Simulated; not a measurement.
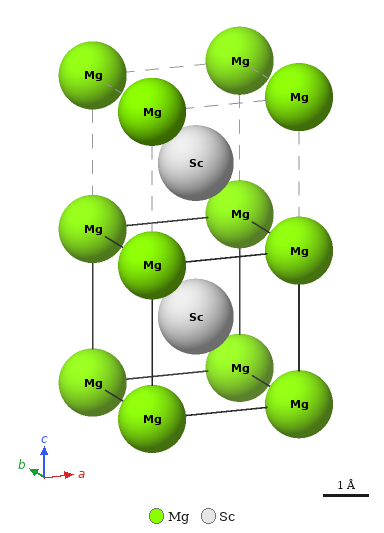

A spheres-only rendering, viewed slightly off an axis. One conventional unit cell is drawn solid; the view covers 1×1×2 cells.

State composition, symmetry and coordination.

- Its composition is MgSc.
- The structure has Pm-3m (No. 221) symmetry and a primitive cubic lattice.
- The structure type is caesium chloride (CsCl, B2) type.
- In the cell are 1 Mg, 1 Sc, which makes 1 formula unit.
- Each Mg has eight Sc in a cubic arrangement at about 3.1 Å. Sc is coordinated by eight Mg in a cubic arrangement at about 3.1 Å.

Provenance: a structure listed in the Materials Project. Earlier steps of the study may have refined or changed the cell and positions. It was set up as input for a calculation with the program.

Time and hardware: the PBE single point behind this (2 atoms in its input) lasted 0.24 s of wall time on one thread (processor not recorded). The program was a development build.
